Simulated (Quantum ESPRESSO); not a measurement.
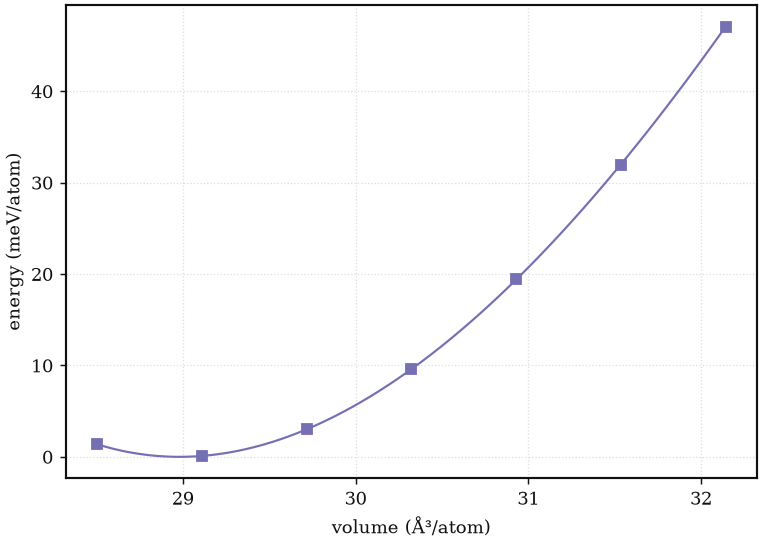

The plot gives the computed energy against volume.

Calculation (Quantum ESPRESSO 7.5): plane-wave DFT, no spin polarisation; energies at scaled volumes of the given cell, shape and fractions fixed, counted from the fit's minimum, third-order Birch-Murnaghan fit. Level: LDA.

For which of these solids was it computed?
A. ZrS₂, P-3m1 (No. 164)
B. Pb, Fm-3m (No. 225)
C. PbS, Fm-3m (No. 225)

Answer. B, Pb: energy from 0.08 meV/atom to 47.08 meV/atom, V0 28.98 Å³/atom, B0 54.3 GPa. The others give: PbS, energy from 0.07 meV/atom to 48.91 meV/atom, V0 24.95 Å³/atom, B0 63.8 GPa; ZrS₂, energy from 0.62 meV/atom to 76.49 meV/atom, V0 22.6 Å³/atom, B0 99.4 GPa.

For Pb, limits of the calculation: spin-orbit coupling left out, heavy elements.

For PbS, limits of the calculation: spin-orbit coupling left out, heavy elements.

For ZrS₂, limits of the calculation: the atomic fractions, and in a volume scan the shape, are frozen while scaling, which makes layered, chain and framework solids too stiff.

Cost: 3 timed runs behind this (LDA equation of state) took 1.9 to 6.8 min of wall time each, on one thread of Arm Neoverse V1. Launch command: `OMP_NUM_THREADS=1 pw.x -in pw.in > pw.out`. The hosts were shared with other jobs, which can slow a run.
